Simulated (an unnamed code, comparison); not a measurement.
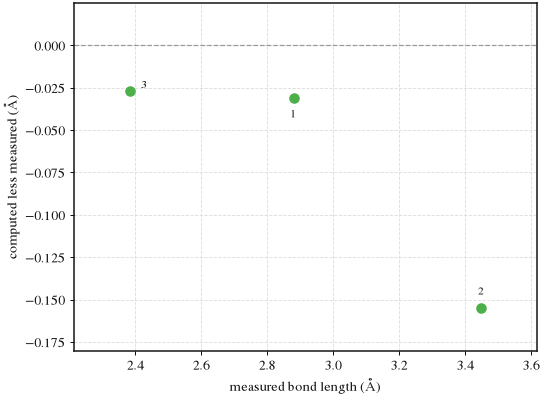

Figure. Comparison of calculated and measured values of the bond length for LaOBiS₂, space group P4/nmm (No. 129). The deviations are plotted against the measured values. Points: 1 = Bi-S1(c) no.4; 2 = S1(c)-Bi no.7; 3 = La-O no.1.

The measurement: synchrotron powder XRD, Rietveld; powder.

The mean deviation, computed less measured, is −0.071 Å and the mean absolute deviation 0.071 Å; every computed value is too low. The largest miss is that of S1(c)-Bi no.7: 3.293 computed against 3.448 Å measured. The values, computed (measured): Bi-S1(c) no.4 2.850 (2.881); S1(c)-Bi no.7 3.293 (3.448); La-O no.1 2.357 (2.384).

Computed with the unnamed code: density functional and related methods for the ideal system with static nuclei, beside a published experiment.

measurement temperature 300 K; method PBEsol; wave cutoff 420 eV; k mesh 8x8x2.

Caveats: about the measurement of Bi-S1(c) no.4: powder contains 6.8 mass% La2O2S as impurity; same bond, from Bi to its four in-plane S1 neighbours; about the measurement of S1(c)-Bi no.7: powder contains 6.8 mass% La2O2S as impurity; same distance, from Bi to the single S1 of the neighbouring Bi–S plane; about the measurement of La-O no.1: powder contains 6.8 mass% La2O2S as impurity; same bond, with four equal La–O neighbours.

Notes kept with the whole set of runs made for this paper; some concern runs or levels that aren't shown here:
- Levels not marked +SOC leave out spin-orbit coupling, which matters for the bands of elements this heavy.
- Cells, moduli and phonons were computed without spin-orbit coupling.
- Plain PBE (with or without D3, U or spin-orbit coupling) is not among the levels shown.
- Finished on this crystal but giving none of the quantities compared: r2SCAN, PBEsol+SOC.

Timing: 6 of the runs behind this (unnamed code; inputs of 10 atoms) needed 7.8 s to 2 min of wall time each (median 83 s), on 4 threads of Intel Xeon at 2.5 GHz (Skylake/Cascade Lake). Of these: PBEsol single point (2 runs), 9.8 s to 1.7 min each; PBEsol cell relaxation, 2 min. Launch command: `dft run input.yaml --threads 4 --pin off --max-ram 10240MiB --backend cpu --events-out ev --progress --plain --runs-dir out`. The times give a sense of scale, and aren't a controlled comparison. The hosts were shared, and the unnamed code was a development build.
